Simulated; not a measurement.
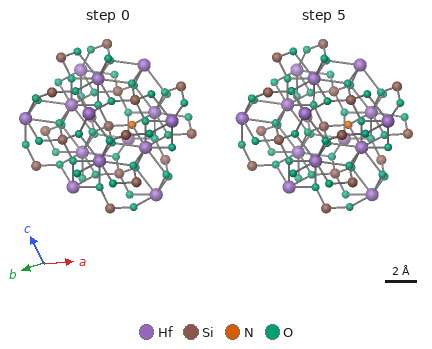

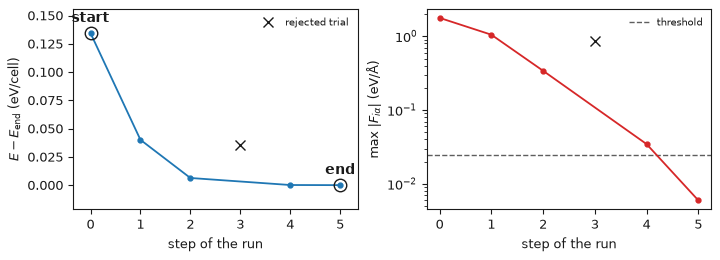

First and last geometry of a relaxation of a defect cell of composition Hf$_{8}$Si$_{8}$NO$_{31}$, with the history of the run. The picture is a ball-and-stick view of the atoms within 5.8 Å of the atom that moves most (axes of the cell of the calculation), seen from a free direction.

Case: N on a O site (h), charge +0, atoms relaxed at the host's cell.

Computed with an electronic-structure code, DFT PBE, scalar-relativistic, plane waves, PAW. Settings: plane-wave cutoff 420 eV; k-point mesh 2 × 2 × 2; occupations gaussian; smearing width 0.01 eV; mesh shifted by (0.5, 0.5, 0.5); collinear spin; atoms relaxed in a fixed cell; force threshold 0.025 eV/Å; at most 45 steps.

Question: What do the curves and the structures tell?

Answer: It converged. A Si atom moves most: 0.065 Å roughly along [−3 −1 −1]. By element the largest moves are Si 0.065 Å, O 0.046 Å, Hf 0.044 Å, N 0.015 Å. The cell doesn't change. Near-neighbour distances that change, for instance: N–Si 1.638 → 1.716 Å, Hf–O 2.275 → 2.315 Å, Hf–O 2.139 → 2.109 Å, Hf–N 2.139 → 2.167 Å. After 4 accepted moves (5 points after the start) the energy has fallen by 0.134 eV per cell of the calculation. The largest force component goes from 1.8 to 0.006 eV/Å. The line search rejected the trial step at point 3 of the run, counted from 0.

Run time: the PBE relaxation behind this (48 atoms in its input) took 3.6 min (wall time) on 4 threads of Intel Xeon Platinum 8488C (Sapphire Rapids), with a peak memory of 3.1 GiB. Command: `dft run input.yaml --threads 4 --pin off --max-ram 10240MiB --backend cpu --events-out ev --progress --plain --runs-dir out`. The machine was shared, so the time is rough. The program was a development build.
